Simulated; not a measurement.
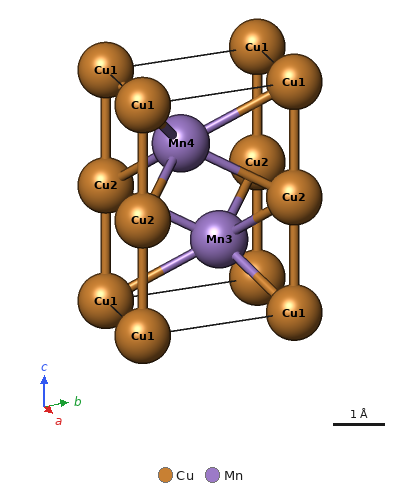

Figure 1. The structure as given in the input (ball-and-stick view of the cell of the calculation, seen slightly off an axis; atoms are numbered from 1 in the order of the input). Near neighbours in the crystal (not all of them lie inside the picture): Cu has 2 Cu at 2.33 Å and 6 Mn at 2.57 Å; Mn has 6 Cu at 2.57 Å.

# Geometry relaxation, with input and output: MnCu (part 1 of 3)

The run: geometry relaxation of MnCu (P6₃/mmc, 4 atoms in the cell). Method and program: DFT r2SCAN, scalar-relativistic, plane waves, PAW, spin-polarised.

The structure was made by swapping elements on the sites of another compound; it need not be a known phase. It belongs to a series of runs on one base structure; here: Sn -> Mn on all its sites, cell and atoms relaxed. Figures and captions count atoms from 1; the log counts them from 0 in places.

## The program's output
```
Engine: dft, x86_64-unknown-linux-gnu
Pseudopotentials: kind: paw
Pseudopotential: Cu, paw, valence charge 19, recommended cutoff 500 eV (meta_gga), Cu.paw
Pseudopotential: Mn, paw, valence charge 15, recommended cutoff 500 eV (meta_gga), Mn.paw
Functional definition: r2SCAN
  parameter k0 = 0.174
  parameter k1 = 0.065
  parameter a1 = 4.9479
  exchange = r2scan_x(k0 = k0, k1 = k1, a1 = a1)
  correlation = r2scan_c
Crystal: 4 atoms, lattice volume = 63.450 Å³
Basis set: ecut = 500 eV, 1619 PW (Γ), exchange–correlation on 120×120×144 points (64 copies of the dense FFT grid, shifted against one another)
Bands: 47, of which v1, the nominal top of the filled ones, is band 34 counted from 1 (33 counted from 0)
Symmetry: 24 space group operations
Space group: P63/mmc (ITA 194), of the structure as read, at distance tolerance 4.0e-5 Å
Magnetic group: BNS 194.263 (UNI 1493), of the structure as read, at distance tolerance 4.0e-5 Å
k-points: 114 of 1440
Non-local potential: Cu, projectors of the file, l = 0: 3, l = 1: 2, l = 2: 3, l = 3: 1
Non-local potential: Mn, projectors of the file, l = 0: 3, l = 1: 2, l = 2: 3, l = 3: 1
PAW form: soft (Blöchl's): semilocal exchange-correlation on the pseudo side does not see the compensation charge
PAW frozen core: Cu, regenerated for the run's functional (the file was generated under x = pbe(κ = 0.804, μ = 0.2195149727645171), c = pbe(β = 0.06672455060314922))
PAW frozen core: Mn, regenerated for the run's functional (the file was generated under x = pbe(κ = 0.804, μ = 0.2195149727645171), c = pbe(β = 0.06672455060314922))
PAW one-centre angular grid: Cu, 590 points (default); XC on 160 Gauss nodes
PAW one-centre angular grid: Mn, 590 points (default); XC on 160 Gauss nodes
Initial density: superposition of atomic densities (chi_scale 0.1, normalization cell)
Starting moments: Σ|m| = 9.28 μB on 4 of 4 sites
Initial wavefunctions: pseudopotential atomic-orbital guess
Functional: x = r2scan, c = r2scan; τ floored in thin density (d = 2e-4 eV/Å³)
SCF iter   1: F=—  HF=-21069.697922 eV  |F-HF|=—  |Δ(HF+E_count)|=         —  Δρ=1.23e-1 (↑7.49e-2 ↓1.23e-1)  dr2=1.70e1  dr2_τ=1.60e-2  dr2_m=3.81e-1  M=9.033 μB ∫|m|=9.147 μB  β_m=1.00  ethr=3.10e-3  ⟨swp⟩=5.3  Hψ=34355  notcnv=0  defer=128
Mixer restart at iter 1: flushing history
preconditioner: auto → Kerker (q_TF=auto, 2.760 Å⁻¹)  [metal: Δε(μ)=0.004 eV  Ē_g=8.380 eV  σ=0.100 eV  W_gap=0.02  n_scr=22 (ndim 8)  ℏωp=28.0 eV  f_vac=0.000  D(μ)=2.57/eV (n_scr^D=22)]
spin=Collinear: Kerker preconditioning applied to the charge; magnetization (m = ρ↑ − ρ↓) channel mixes plain (no charge-response kernel on spin).
SCF iter   2: F=—  HF=-21068.877408 eV  |F-HF|=—  |Δ(HF+E_count)|=   8.21e-1  Δρ=2.05e-2 (↑1.23e-2 ↓2.05e-2)  dr2=1.53e-1  dr2_τ=2.24e-2  dr2_m=5.29e-2  M=8.783 μB ∫|m|=9.125 μB  β_m=1.00  ethr=3.10e-3  ⟨swp⟩=2.9  Hψ=22898  notcnv=0  defer=915  κ⁻¹=1.0e0(r=1)
SCF iter   3: F=—  HF=-21068.930883 eV  |F-HF|=—  |Δ(HF+E_count)|=         —  Δρ=2.41e-2 (↑1.50e-2 ↓2.41e-2)  dr2=7.97e-1  dr2_τ=1.83e-3  dr2_m=1.40e-2  M=8.725 μB ∫|m|=9.182 μB  β_m=1.00  ethr=2.25e-4  ⟨swp⟩=2.1  Hψ=22130  notcnv=0  defer=924
Mixer restart at iter 3: flushing history
SCF iter   4: F=—  HF=-21068.928954 eV  |F-HF|=—  |Δ(HF+E_count)|=   1.93e-3  Δρ=9.51e-3 (↑9.51e-3 ↓9.32e-3)  dr2=1.92e-1  dr2_τ=2.17e-3  dr2_m=3.02e-4  M=8.692 μB ∫|m|=9.204 μB  β_m=1.00  ethr=2.25e-4  ⟨swp⟩=2.1  Hψ=16419  notcnv=0  defer=924  κ⁻¹=1.0e0(r=1)
SCF iter   5: F=—  HF=-21068.974621 eV  |F-HF|=—  |Δ(HF+E_count)|=   4.57e-2  Δρ=7.94e-3 (↑5.76e-3 ↓7.94e-3)  dr2=1.04e-1  dr2_τ=4.77e-4  dr2_m=1.26e-3  M=8.673 μB ∫|m|=9.241 μB  β_m=1.00  ethr=2.25e-4  ⟨swp⟩=2.1  Hψ=17317  notcnv=0  defer=928  κ⁻¹=3.9e-2(r=2)
SCF iter   6: F=—  HF=-21069.009662 eV  |F-HF|=—  |Δ(HF+E_count)|=         —  Δρ=4.79e-3 (↑3.69e-3 ↓4.79e-3)  dr2=2.28e-2  dr2_τ=6.47e-5  dr2_m=2.72e-4  M=8.654 μB ∫|m|=9.283 μB  β_m=1.00  ethr=1.53e-4  ⟨swp⟩=2.0  Hψ=17188  notcnv=0  defer=928
Mixer restart at iter 6: flushing history
SCF iter   7: F=—  HF=-21069.020498 eV  |F-HF|=—  |Δ(HF+E_count)|=   1.08e-2  Δρ=4.19e-3 (↑3.51e-3 ↓4.19e-3)  dr2=2.20e-2  dr2_τ=6.60e-5  dr2_m=8.34e-5  M=8.661 μB ∫|m|=9.280 μB  β_m=1.00  ethr=3.35e-5  ⟨swp⟩=1.0  Hψ=12444  notcnv=0  defer=928  κ⁻¹=1.0e0(r=1)
SCF iter   8: F=—  HF=-21069.026870 eV  |F-HF|=—  |Δ(HF+E_count)|=   6.37e-3  Δρ=3.20e-3 (↑2.88e-3 ↓3.20e-3)  dr2=1.60e-2  dr2_τ=4.98e-5  dr2_m=1.70e-5  M=8.664 μB ∫|m|=9.280 μB  β_m=1.00  ethr=3.23e-5  ⟨swp⟩=1.0  Hψ=10716  notcnv=0  defer=928  κ⁻¹=3.5e-1(r=2)
SCF iter   9: F=—  HF=-21069.030105 eV  |F-HF|=—  |Δ(HF+E_count)|=   3.23e-3  Δρ=9.64e-4 (↑6.95e-4 ↓9.64e-4)  dr2=2.79e-3  dr2_τ=3.04e-6  dr2_m=1.74e-5  M=8.667 μB ∫|m|=9.283 μB  β_m=1.00  ethr=2.36e-5  ⟨swp⟩=2.2  Hψ=16139  notcnv=0  defer=931  κ⁻¹=1.5e-3(r=3)
SCF iter  10: F=—  HF=-21069.028575 eV  |F-HF|=—  |Δ(HF+E_count)|=   1.53e-3  Δρ=1.01e-3 (↑7.98e-4 ↓1.01e-3)  dr2=8.66e-4  dr2_τ=4.04e-6  dr2_m=1.30e-5  M=8.667 μB ∫|m|=9.284 μB  β_m=1.00  ethr=4.10e-6  ⟨swp⟩=2.0  Hψ=14807  notcnv=0  defer=931  κ⁻¹=9.1e-4(r=4)
SCF iter  11: F=—  HF=-21069.029937 eV  |F-HF|=—  |Δ(HF+E_count)|=   1.36e-3  Δρ=1.01e-3 (↑6.78e-4 ↓1.01e-3)  dr2=1.15e-3  dr2_τ=2.23e-6  dr2_m=1.68e-5  M=8.668 μB ∫|m|=9.284 μB  β_m=1.00  ethr=1.27e-6  ⟨swp⟩=2.0  Hψ=18473  notcnv=0  defer=931  κ⁻¹=4.8e-4(r=5)
SCF iter  12: F=—  HF=-21069.029995 eV  |F-HF|=—  |Δ(HF+E_count)|=   5.78e-5  Δρ=6.06e-4 (↑3.60e-4 ↓6.06e-4)  dr2=4.29e-4  dr2_τ=8.82e-7  dr2_m=9.51e-6  M=8.668 μB ∫|m|=9.284 μB  β_m=1.00  ethr=1.27e-6  ⟨swp⟩=1.0  Hψ=10717  notcnv=0  defer=931  κ⁻¹=3.1e-4(r=6)
SCF iter  13: F=—  HF=-21069.029935 eV  |F-HF|=—  |Δ(HF+E_count)|=   5.98e-5  Δρ=2.88e-4 (↑1.61e-4 ↓2.88e-4)  dr2=8.54e-5  dr2_τ=2.94e-7  dr2_m=2.49e-6  M=8.666 μB ∫|m|=9.285 μB  β_m=1.00  ethr=6.31e-7  ⟨swp⟩=2.0  Hψ=14832  notcnv=0  defer=931  κ⁻¹=2.0e-5(r=7)
SCF iter  14: F=—  HF=-21069.029941 eV  |F-HF|=—  |Δ(HF+E_count)|=   5.23e-6  Δρ=5.23e-5 (↑4.85e-5 ↓5.23e-5)  dr2=4.55e-6  dr2_τ=2.36e-8  dr2_m=7.24e-8  M=8.667 μB ∫|m|=9.285 μB  β_m=1.00  ethr=1.26e-7  ⟨swp⟩=2.0  Hψ=14722  notcnv=0  defer=931  κ⁻¹=9.5e-6(r=8)
SCF iter  15: F=—  HF=-21069.029944 eV  |F-HF|=—  |Δ(HF+E_count)|=   3.76e-6  Δρ=1.59e-5 (↑1.59e-5 ↓1.41e-5)  dr2=4.18e-7  dr2_τ=4.53e-9  dr2_m=5.69e-9  M=8.667 μB ∫|m|=9.285 μB  β_m=1.00  ethr=6.69e-9  ⟨swp⟩=2.1  Hψ=16608  notcnv=0  defer=931  κ⁻¹=7.3e-6(r=8)
SCF iter  16: F=—  HF=-21069.029945 eV  |F-HF|=—  |Δ(HF+E_count)|=   7.74e-7  Δρ=3.70e-5 (↑3.05e-5 ↓3.70e-5)  dr2=1.88e-6  dr2_τ=3.40e-9  dr2_m=2.22e-8  M=8.667 μB ∫|m|=9.285 μB  β_m=1.00  ethr=6.14e-10  ⟨swp⟩=2.0  Hψ=16583  notcnv=0  defer=931  κ⁻¹=1.7e-6(r=8)
SCF iter  17: F=—  HF=-21069.029945 eV  |F-HF|=—  |Δ(HF+E_count)|=   2.87e-7  Δρ=9.99e-6 (↑7.24e-6 ↓9.99e-6)  dr2=1.18e-7  dr2_τ=5.17e-10  dr2_m=5.84e-9  M=8.667 μB ∫|m|=9.285 μB  β_m=1.00  ethr=6.14e-10  ⟨swp⟩=2.0  Hψ=18056  notcnv=0  defer=931  κ⁻¹=1.7e-6(r=8)
SCF iter  18: F=—  HF=-21069.029945 eV  |F-HF|=—  |Δ(HF+E_count)|=   4.85e-8  Δρ=4.18e-6 (↑3.97e-6 ↓4.18e-6)  dr2=1.53e-8  dr2_τ=4.70e-10  dr2_m=2.37e-10  M=8.667 μB ∫|m|=9.285 μB  β_m=1.00  ethr=1.74e-10  ⟨swp⟩=2.0  Hψ=16457  notcnv=0  defer=931  κ⁻¹=4.4e-6(r=8)
SCF iter  19: F=-21069.029945 eV  HF=-21069.029945 eV  |F-HF|=2.38e-8  |Δ(HF+E_count)|=   3.92e-8  Δρ=2.96e-6 (↑2.63e-6 ↓2.96e-6)  dr2=7.87e-9  dr2_τ=1.56e-10  dr2_m=5.27e-10  M=8.667 μB ∫|m|=9.285 μB  ethr=2.25e-11  ⟨swp⟩=11.0  Hψ=73701  notcnv=0
SCF 1 converged in 19 iterations: F = -21069.029945 eV  dr2 = 7.87e-9
  greatest PAW one-centre occupation: 1.004 electrons in one spin orbital (limit 2), on the Mn atom at site 3 (counted from 0), in its partial waves of l = 1
relax step   1: F+E_penalty+E_count = -21069.02994505 eV  Δ(F+E_penalty+E_count) = +0.000e0 eV  max|allowed force component| = 1.480e-16 eV/Å  Δτ_max = 0.0000 Å  P = -0.092 GPa  Ω = 63.450 Å³  (19 SCF iters, dr2 threshold 1.00e-7 eV, accepted)
Crystal: 4 atoms, lattice volume = 63.329 Å³
Basis set: ecut = 500 eV, 1595 PW (Γ), exchange–correlation on 120×120×144 points (64 copies of the dense FFT grid, shifted against one another)
Initial density: handed on by an earlier stage of this run
Starting moments: Σ|m| = 9.28 μB on 4 of 4 sites; this step starts from the density that it was given
Initial wavefunctions: those handed on with the density
iter 1 solved again at ethr=6.11e-7 eV; its pass at ethr=3.10e-3 eV (dr2=4.15e-4 eV) is discarded
SCF iter   1: F=—  HF=-21069.030311 eV  |F-HF|=—  |Δ(HF+E_count)|=         —  Δρ=6.53e-4 (↑3.92e-4 ↓6.53e-4)  dr2=3.92e-4  dr2_τ=2.33e-4  dr2_m=5.99e-5  M=8.668 μB ∫|m|=9.279 μB  β_m=1.00  ethr=6.11e-7  ⟨swp⟩=2.0  Hψ=43647  notcnv=0
preconditioner: auto → Kerker (q_TF=auto, 2.349 Å⁻¹)  [metal: Δε(μ)=0.001 eV  Ē_g=9.178 eV  σ=0.100 eV  W_gap=0.01  n_scr=20 (ndim 8)  ℏωp=28.0 eV  f_vac=0.001  D(μ)=2.19/eV (n_scr^D=20)]
spin=Collinear: Kerker preconditioning applied to the charge; magnetization (m = ρ↑ − ρ↓) channel mixes plain (no charge-response kernel on spin).
SCF iter   2: F=—  HF=-21069.031520 eV  |F-HF|=—  |Δ(HF+E_count)|=   1.21e-3  Δρ=2.48e-4 (↑1.18e-4 ↓2.48e-4)  dr2=3.09e-5  dr2_τ=6.90e-7  dr2_m=8.60e-6  M=8.670 μB ∫|m|=9.279 μB  β_m=1.00  ethr=5.76e-7  ⟨swp⟩=2.5  Hψ=18937  notcnv=0  κ⁻¹=1.0e0(r=1)
SCF iter   3: F=—  HF=-21069.031542 eV  |F-HF|=—  |Δ(HF+E_count)|=   2.21e-5  Δρ=9.15e-5 (↑7.01e-5 ↓9.15e-5)  dr2=2.78e-5  dr2_τ=7.15e-8  dr2_m=1.68e-7  M=8.670 μB ∫|m|=9.279 μB  β_m=1.00  ethr=4.55e-8  ⟨swp⟩=2.0  Hψ=17800  notcnv=0  κ⁻¹=1.5e-2(r=2)
SCF iter   4: F=—  HF=-21069.031549 eV  |F-HF|=—  |Δ(HF+E_count)|=   7.41e-6  Δρ=6.95e-5 (↑5.92e-5 ↓6.95e-5)  dr2=1.85e-5  dr2_τ=4.21e-8  dr2_m=5.45e-8  M=8.670 μB ∫|m|=9.279 μB  β_m=1.00  ethr=4.09e-8  ⟨swp⟩=1.2  Hψ=10795  notcnv=0  κ⁻¹=1.1e-3(r=3)
SCF iter   5: F=—  HF=-21069.031563 eV  |F-HF|=—  |Δ(HF+E_count)|=   1.37e-5  Δρ=4.11e-5 (↑4.11e-5 ↓3.69e-5)  dr2=4.08e-6  dr2_τ=1.52e-8  dr2_m=5.99e-8  M=8.670 μB ∫|m|=9.278 μB  β_m=1.00  ethr=2.73e-8  ⟨swp⟩=2.0  Hψ=14735  notcnv=0  κ⁻¹=1.7e-4(r=4)
SCF iter   6: F=—  HF=-21069.031565 eV  |F-HF|=—  |Δ(HF+E_count)|=   1.84e-6  Δρ=3.72e-5 (↑2.86e-5 ↓3.72e-5)  dr2=1.84e-6  dr2_τ=4.12e-9  dr2_m=1.82e-8  M=8.669 μB ∫|m|=9.278 μB  β_m=1.00  ethr=6.00e-9  ⟨swp⟩=2.0  Hψ=14835  notcnv=0  κ⁻¹=7.0e-5(r=5)
SCF iter   7: F=—  HF=-21069.031565 eV  |F-HF|=—  |Δ(HF+E_count)|=   1.84e-7  Δρ=2.36e-5 (↑1.07e-5 ↓2.36e-5)  dr2=5.30e-7  dr2_τ=4.48e-9  dr2_m=3.81e-8  M=8.669 μB ∫|m|=9.278 μB  β_m=1.00  ethr=2.70e-9  ⟨swp⟩=1.8  Hψ=13763  notcnv=0  κ⁻¹=2.1e-5(r=6)
SCF iter   8: F=-21069.031564 eV  HF=-21069.031565 eV  |F-HF|=1.21e-7  |Δ(HF+E_count)|=   6.37e-8  Δρ=1.19e-5 (↑7.48e-6 ↓1.19e-5)  dr2=2.02e-7  dr2_τ=1.46e-9  dr2_m=5.74e-9  M=8.670 μB ∫|m|=9.278 μB  ethr=5.88e-10  ⟨swp⟩=7.8  Hψ=64204  notcnv=0
SCF 2 converged in 8 iterations: F = -21069.031564 eV  dr2 = 2.02e-7
relax step   2: F+E_penalty+E_count = -21069.03156450 eV  Δ(F+E_penalty+E_count) = -1.619e-3 eV  max|allowed force component| = 1.191e-16 eV/Å  Δτ_max = 0.0000 Å  P = +0.017 GPa  Ω = 63.329 Å³  energy of the carried Pulay correction = +6.284e-5 eV  (8 SCF iters, dr2 threshold 4.00e-7 eV, accepted)
Crystal: 4 atoms, lattice volume = 63.366 Å³
Basis set: ecut = 500 eV, 1583 PW (Γ), exchange–correlation on 120×120×144 points (64 copies of the dense FFT grid, shifted against one another)
iter 1 solved again at ethr=2.77e-7 eV; its pass at ethr=3.10e-3 eV (dr2=1.88e-4 eV) is discarded
```

Run time: the r2SCAN cell relaxation behind this (4 atoms in its input) needed 4.3 min of wall time on one thread of Intel Xeon 6975P-C (Granite Rapids), with a peak memory of 1 GiB. Launch command: `dft run input.yaml --threads 1 --pin off --max-ram 2560MiB --backend cpu --events-out ev --progress --plain --runs-dir out`. The host was shared with other jobs. The program was a development build.
